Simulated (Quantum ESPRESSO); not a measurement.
# LuAs (Fm-3m) in Quantum ESPRESSO: notebook

The runs below take LuAs through single point, equation of state, with LDA.

Everything below comes from runs of Quantum ESPRESSO 7.5. Logs are shortened: lines on timing, memory, paths and dates and some standing lists are left out, and cuts for length are marked.

### 1 The crystal as given

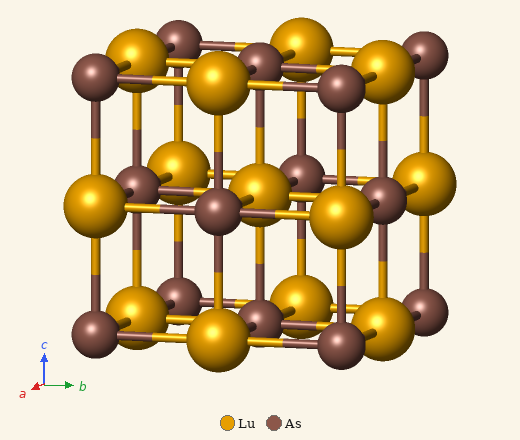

The structure, seen slightly off an axis (lutetium amber, arsenic brown).

The cell is a database's computed one.

### 2 Single point, LDA, 21.49 Å³/atom

The input, pw.in:

```
&CONTROL
  calculation = 'scf'
  prefix = 'pwscf'
  outdir = './tmp'
  pseudo_dir = './pseudo'
  tprnfor = .true.
  tstress = .true.
  disk_io = 'nowf'
/
&SYSTEM
  ibrav = 0
  nat = 2
  ntyp = 2
  ecutwfc = 55
  ecutrho = 440
  nbnd = 22
  input_dft = 'pz'
  occupations = 'smearing'
  smearing = 'fd'
  degauss = 0.00367493
/
&ELECTRONS
  conv_thr = 4d-10
  electron_maxstep = 120
  mixing_beta = 0.5
/
ATOMIC_SPECIES
Lu   174.9668 Lu.paw.z_25.atompaw.wentzcovitch.v1.2.upf
As    74.9216 As.pbe-n-rrkjus_psl.0.2.UPF
CELL_PARAMETERS angstrom
   0.0000000000    2.7802522296    2.7802522296
   2.7802522296    0.0000000000    2.7802522296
   2.7802522296    2.7802522296    0.0000000000
ATOMIC_POSITIONS crystal
Lu     0.5000000000    0.5000000000    0.5000000000
As     0.0000000000    0.0000000000    0.0000000000
K_POINTS automatic
8 8 8 0 0 0
```

Potentials or basis: SSSP 1.3 efficiency PBE.

Command:

```bash
OMP_NUM_THREADS=1 pw.x -in pw.in > pw.out
```

pw.out:

```text
This program is part of the open-source Quantum ESPRESSO suite
     for quantum simulation of materials; please cite
         "P. Giannozzi et al., J. Phys.:Condens. Matter 21 395502 (2009);
         "P. Giannozzi et al., J. Phys.:Condens. Matter 29 465901 (2017);
         "P. Giannozzi et al., J. Chem. Phys. 152 154105 (2020);
     in publications or presentations arising from this work. More details at

     file Lu.paw.z_25.atompaw.wentzcovitch.v1.2.upf: wavefunction(s)  6S 0P 5D 0D 0F renormalized

     IMPORTANT: XC functional enforced from input :
     Exchange-correlation= PZ
                           (   1   1   0   0   0   0   0)
     Any further DFT definition will be discarded
     Please, verify this is what you really want

     Message from routine setup:
     using ibrav=0 with symmetry is DISCOURAGED, use correct ibrav instead

     G-vector sticks info
     --------------------
     sticks:   dense  smooth     PW     G-vecs:    dense   smooth      PW
     Sum        1663     847    253                45143    16049    2733

     Using Slab Decomposition

     bravais-lattice index     =            0
     lattice parameter (alat)  =       7.4302  a.u.
     unit-cell volume          =     290.0542 (a.u.)^3
     number of atoms/cell      =            2
     number of atomic types    =            2
     number of electrons       =        30.00
     number of Kohn-Sham states=           22
     kinetic-energy cutoff     =      55.0000  Ry
     charge density cutoff     =     440.0000  Ry
     scf convergence threshold =      4.0E-10
     mixing beta               =       0.5000
     number of iterations used =            8  plain     mixing
     Exchange-correlation= PZ
                           (   1   1   0   0   0   0   0)

     celldm(1)=   7.430158  celldm(2)=   0.000000  celldm(3)=   0.000000
     celldm(4)=   0.000000  celldm(5)=   0.000000  celldm(6)=   0.000000

     crystal axes: (cart. coord. in units of alat)
               a(1) = (   0.000000   0.707107   0.707107 )
               a(2) = (   0.707107   0.000000   0.707107 )
               a(3) = (   0.707107   0.707107   0.000000 )

     reciprocal axes: (cart. coord. in units 2 pi/alat)
               b(1) = ( -0.707107  0.707107  0.707107 )
               b(2) = (  0.707107 -0.707107  0.707107 )
               b(3) = (  0.707107  0.707107 -0.707107 )

     PseudoPot. # 1 for Lu read from file:
     Lu.paw.z_25.atompaw.wentzcovitch.v1.2.upf
     Pseudo is Projector augmented-wave + core cor, Zval = 25.0
     Generated using ATOMPAW code
     Shape of augmentation charge: BESSEL
     Using radial grid of 1118 points,  8 beta functions with:
                l(1) =   0
                l(2) =   0
                l(3) =   1
                l(4) =   1
                l(5) =   2
                l(6) =   2
                l(7) =   3
                l(8) =   3
     Q(r) pseudized with 0 coefficients

     PseudoPot. # 2 for As read from file:
     As.pbe-n-rrkjus_psl.0.2.UPF
     Pseudo is Ultrasoft + core correction, Zval =  5.0
     Generated using "atomic" code by A. Dal Corso  v.5.0.99 svn rev. 10869
     Using radial grid of 1209 points,  4 beta functions with:
                l(1) =   0
                l(2) =   0
                l(3) =   1
                l(4) =   1
     Q(r) pseudized with 0 coefficients

     atomic species   valence    mass     pseudopotential
     Lu               25.00   174.96680     Lu( 1.00)
     As                5.00    74.92160     As( 1.00)

     48 Sym. Ops., with inversion, found

   Cartesian axes

     site n.     atom                  positions (alat units)
         1        Lu     tau(   1) = (   0.7071068   0.7071068   0.7071068  )
         2        As     tau(   2) = (   0.0000000   0.0000000   0.0000000  )

     number of k points=    29  Fermi-Dirac smearing, width (Ry)=  0.0037
                       cart. coord. in units 2pi/alat
        k(    1) = (   0.0000000   0.0000000   0.0000000), wk =   0.0039062
        k(    2) = (   0.0883883   0.0883883  -0.0883883), wk =   0.0312500
        k(    3) = (   0.1767767   0.1767767  -0.1767767), wk =   0.0312500
        k(    4) = (   0.2651650   0.2651650  -0.2651650), wk =   0.0312500
        k(    5) = (  -0.3535534  -0.3535534   0.3535534), wk =   0.0156250
        k(    6) = (   0.1767767   0.0000000   0.0000000), wk =   0.0234375
[... 21 lines left out ...]
        k(   28) = (  -0.7071068   0.1767767  -0.0000000), wk =   0.0468750
        k(   29) = (  -0.7071068   0.3535534   0.0000000), wk =   0.0234375

     Dense  grid:    45143 G-vectors     FFT dimensions: (  50,  50,  50)

     Smooth grid:    16049 G-vectors     FFT dimensions: (  36,  36,  36)

     Initial potential from superposition of free atoms

     starting charge      29.9960, renormalised to      30.0000
     Starting wfcs are   36 randomized atomic wfcs

     Self-consistent Calculation

     iteration #  1     ecut=    55.00 Ry     beta= 0.50
     Davidson diagonalization with overlap
     ethr =  1.00E-02,  avg # of iterations =  6.3

     Threshold (ethr) on eigenvalues was too large:
     Diagonalizing with lowered threshold

     Davidson diagonalization with overlap
     ethr =  2.53E-04,  avg # of iterations =  3.6

     total energy              =   -1081.02186613 Ry
     estimated scf accuracy    <       0.07394062 Ry
[... 50 lines left out ...]
     iteration #  9     ecut=    55.00 Ry     beta= 0.50
     Davidson diagonalization with overlap
     ethr =  3.82E-10,  avg # of iterations =  2.1

     End of self-consistent calculation

          k = 0.0000 0.0000 0.0000 (  1989 PWs)   bands (ev):

   -42.8964 -13.5374 -13.5374 -13.5374   1.1666   8.2939   8.2939   8.2939
     8.3429   8.3974   8.3974   8.3974  13.8255  13.8255  13.8255  14.3805
    14.3805  14.3805  15.3827  15.3827  16.8899  21.3240
[... 111 lines left out ...]
   -42.8896 -13.6631 -13.6388 -13.5828   2.8930   8.3050   8.3430   8.3630
     8.3686   8.3790   8.3822   8.3869   9.6901   9.8743  11.4381  14.2085
    17.5187  17.5555  18.0582  18.5626  20.2283  23.1486

          k =-0.7071 0.0000 0.0000 (  2012 PWs)   bands (ev):

   -42.8895 -13.6890 -13.5985 -13.5985   2.6224   8.3165   8.3165   8.3616
     8.3738   8.3769   8.3769   8.3828   9.6690  12.2298  12.2453  12.2453
    16.0529  16.6548  18.2209  18.2209  19.6583  24.6270

          k = 0.3536 0.1768 0.0000 (  2000 PWs)   bands (ev):
[... 31 lines left out ...]
   -42.8900 -13.6623 -13.6327 -13.5779   2.9644   8.2955   8.3514   8.3610
     8.3690   8.3785   8.3797   8.3923   9.0753  10.2575  10.9099  15.8903
    16.1596  17.3833  18.0520  19.4069  21.1840  23.3972

          k =-0.7071 0.1768-0.0000 (  2004 PWs)   bands (ev):

   -42.8895 -13.6757 -13.6118 -13.6009   2.7711   8.3142   8.3268   8.3610
     8.3727   8.3756   8.3827   8.3836   9.7706  10.9430  11.0425  14.0272
    16.3909  17.7376  18.0572  18.2274  20.0053  23.7735

          k =-0.7071 0.3536 0.0000 (  1984 PWs)   bands (ev):

   -42.8895 -13.6438 -13.6438 -13.6032   2.9337   8.3103   8.3487   8.3487
     8.3730   8.3730   8.3827   8.3956  10.1502  10.1502  10.1986  16.1002
    16.1002  16.4703  18.2340  18.6880  22.6869  23.3459

     the Fermi energy is    12.9601 ev

!    total energy              =   -1081.04634871 Ry
     estimated scf accuracy    <          7.8E-11 Ry
     smearing contrib. (-TS)   =      -0.00018869 Ry
     internal energy E=F+TS    =   -1081.04616003 Ry

     The total energy is F=E-TS. E is the sum of the following terms:
     one-electron contribution =    -448.46911134 Ry
     hartree contribution      =     202.77951311 Ry
     xc contribution           =     -50.35871686 Ry
     ewald contribution        =    -309.53997176 Ry
     one-center paw contrib.   =    -475.45787318 Ry

     convergence has been achieved in   9 iterations

     Forces acting on atoms (cartesian axes, Ry/au):

     atom    1 type  1   force =     0.00000000    0.00000000    0.00000000
     atom    2 type  2   force =     0.00000000   -0.00000000   -0.00000000

     Total force =     0.000000     Total SCF correction =     0.000000

     Computing stress (Cartesian axis) and pressure

          total   stress  (Ry/bohr**3)                   (kbar)     P=        1.91
   0.00001296  -0.00000000  -0.00000000            1.91       -0.00       -0.00
  -0.00000000   0.00001296  -0.00000000           -0.00        1.91       -0.00
  -0.00000000  -0.00000000   0.00001296           -0.00       -0.00        1.91

=------------------------------------------------------------------------------=
   JOB DONE.
=------------------------------------------------------------------------------=
```

It took 33 s on 1 thread of Arm Neoverse V2, shared host; peak memory 0.48 GiB.

What came out:

* Free energy: -14708.3849 eV
* Pressure: 0.2 GPa
* Band gap on the k mesh: none (metal or under the smearing width)

Caveat: the potentials were made for another functional, which shifts forces and pressure.

### 3 Single point, LDA, 21.95 Å³/atom

Changes to pw.in since step 2:

```diff
@@ -30,5 +30,5 @@
 CELL_PARAMETERS angstrom
-   0.0000000000    2.7802522296    2.7802522296
-   2.7802522296    0.0000000000    2.7802522296
-   2.7802522296    2.7802522296    0.0000000000
+   0.0000000000    2.7998321158    2.7998321158
+   2.7998321158    0.0000000000    2.7998321158
+   2.7998321158    2.7998321158    0.0000000000
 ATOMIC_POSITIONS crystal
```

Potentials or basis: SSSP 1.3 efficiency PBE.

Command:

```bash
OMP_NUM_THREADS=1 pw.x -in pw.in > pw.out
```

Run time: 34 s. Hardware: 1 thread of Arm Neoverse V2, shared host; peak memory 0.49 GiB.

It converged, with:

| Item | Value |
| --- | --- |
| Free energy | -14708.3816 eV |
| Pressure | -1.6 GPa |
| Band gap on the k mesh | none (metal or under the smearing width) |

Caveat: the potentials were made for another functional, which shifts forces and pressure.

### 4 Single point, LDA, 22.41 Å³/atom

Changes to pw.in since step 3:

```diff
@@ -30,5 +30,5 @@
 CELL_PARAMETERS angstrom
-   0.0000000000    2.7998321158    2.7998321158
-   2.7998321158    0.0000000000    2.7998321158
-   2.7998321158    2.7998321158    0.0000000000
+   0.0000000000    2.8191419130    2.8191419130
+   2.8191419130    0.0000000000    2.8191419130
+   2.8191419130    2.8191419130    0.0000000000
 ATOMIC_POSITIONS crystal
```

Command:

```bash
OMP_NUM_THREADS=1 pw.x -in pw.in > pw.out
```

It took 34 s on 1 thread of Arm Neoverse V2, shared host; peak memory 0.5 GiB.

It converged, with:

| Quantity | Value |
| --- | --- |
| Free energy | -14708.3680 eV |
| Pressure | -3.3 GPa |
| Band gap on the k mesh | none (metal or under the smearing width) |

Caveat: the potentials were made for another functional, which shifts forces and pressure.

### 5 Single point, LDA, 22.86 Å³/atom

Changes to pw.in since step 4:

```diff
@@ -30,5 +30,5 @@
 CELL_PARAMETERS angstrom
-   0.0000000000    2.8191419130    2.8191419130
-   2.8191419130    0.0000000000    2.8191419130
-   2.8191419130    2.8191419130    0.0000000000
+   0.0000000000    2.8381907470    2.8381907470
+   2.8381907470    0.0000000000    2.8381907470
+   2.8381907470    2.8381907470    0.0000000000
 ATOMIC_POSITIONS crystal
```

Command:

```bash
OMP_NUM_THREADS=1 pw.x -in pw.in > pw.out
```

It took 34 s on 1 thread of Arm Neoverse V2, shared host; peak memory 0.51 GiB.

Results (log left out):

```
Free energy            : -14708.3452 eV
Pressure               : -4.9 GPa
Band gap on the k mesh : none (metal or under the smearing width)
```

Caveat: the potentials were made for another functional, which shifts forces and pressure.

### 6 Single point, LDA, 23.32 Å³/atom

Changes to pw.in since step 5:

```diff
@@ -30,5 +30,5 @@
 CELL_PARAMETERS angstrom
-   0.0000000000    2.8381907470    2.8381907470
-   2.8381907470    0.0000000000    2.8381907470
-   2.8381907470    2.8381907470    0.0000000000
+   0.0000000000    2.8569872600    2.8569872600
+   2.8569872600    0.0000000000    2.8569872600
+   2.8569872600    2.8569872600    0.0000000000
 ATOMIC_POSITIONS crystal
```

Potentials or basis: SSSP 1.3 efficiency PBE.

Command:

```bash
OMP_NUM_THREADS=1 pw.x -in pw.in > pw.out
```

It took 38 s on 1 thread of Arm Neoverse V2, shared host; peak memory 0.52 GiB.

It converged, with:

| Property | Result |
| --- | --- |
| Free energy | -14708.3141 eV |
| Pressure | -6.3 GPa |
| Band gap on the k mesh | none (metal or under the smearing width) |

Caveat: the potentials were made for another functional, which shifts forces and pressure.

### 7 Single point, LDA, 23.78 Å³/atom

Changes to pw.in since step 6:

```diff
@@ -30,5 +30,5 @@
 CELL_PARAMETERS angstrom
-   0.0000000000    2.8569872600    2.8569872600
-   2.8569872600    0.0000000000    2.8569872600
-   2.8569872600    2.8569872600    0.0000000000
+   0.0000000000    2.8755396452    2.8755396452
+   2.8755396452    0.0000000000    2.8755396452
+   2.8755396452    2.8755396452    0.0000000000
 ATOMIC_POSITIONS crystal
```

Command:

```bash
OMP_NUM_THREADS=1 pw.x -in pw.in > pw.out
```

Wall time 39 s (1 thread of Arm Neoverse V2, shared host); peak memory 0.53 GiB.

It converged, with:

```
Free energy            : -14708.2755 eV
Pressure               : -7.6 GPa
Band gap on the k mesh : none (metal or under the smearing width)
```

Caveat: the potentials were made for another functional, which shifts forces and pressure.

### 8 Single point, LDA, 24.23 Å³/atom

Changes to pw.in since step 7:

```diff
@@ -30,5 +30,5 @@
 CELL_PARAMETERS angstrom
-   0.0000000000    2.8755396452    2.8755396452
-   2.8755396452    0.0000000000    2.8755396452
-   2.8755396452    2.8755396452    0.0000000000
+   0.0000000000    2.8938556781    2.8938556781
+   2.8938556781    0.0000000000    2.8938556781
+   2.8938556781    2.8938556781    0.0000000000
 ATOMIC_POSITIONS crystal
```

Command:

```bash
OMP_NUM_THREADS=1 pw.x -in pw.in > pw.out
```

Wall time 40 s (1 thread of Arm Neoverse V2, shared host); peak memory 0.54 GiB.

Results (log left out):

```yaml
Free_energy: -14708.2302 eV
Pressure: -8.6 GPa
Band_gap_on_the_k_mesh: none (metal or under the smearing width)
```

Caveat: the potentials were made for another functional, which shifts forces and pressure.

### 9 Equation of state, LDA

Potentials or basis: SSSP 1.3 efficiency PBE.

No new run: the results of the series are fitted here.

What came out:

- Equilibrium volume: 21.58 Å³/atom
- Bulk modulus: 92 GPa
- Pressure derivative of the bulk modulus: 4.0

Energy against volume, from the lowest point:
| volume (Å³/atom) | energy (meV/atom) |
| --- | --- |
| 21.491 | 0.00 |
| 21.948 | 1.65 |
| 22.405 | 8.43 |
| 22.863 | 19.85 |
| 23.320 | 35.39 |
| 23.777 | 54.69 |
| 24.234 | 77.35 |

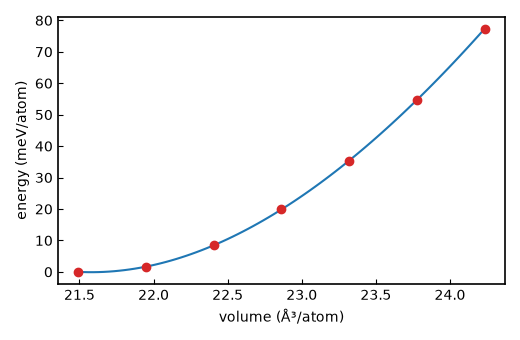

Energy against volume with the fitted curve.

Caveat: the potentials were made for another functional, which shifts forces and pressure. The run has no spin-orbit coupling, so splittings on Lu are missing.
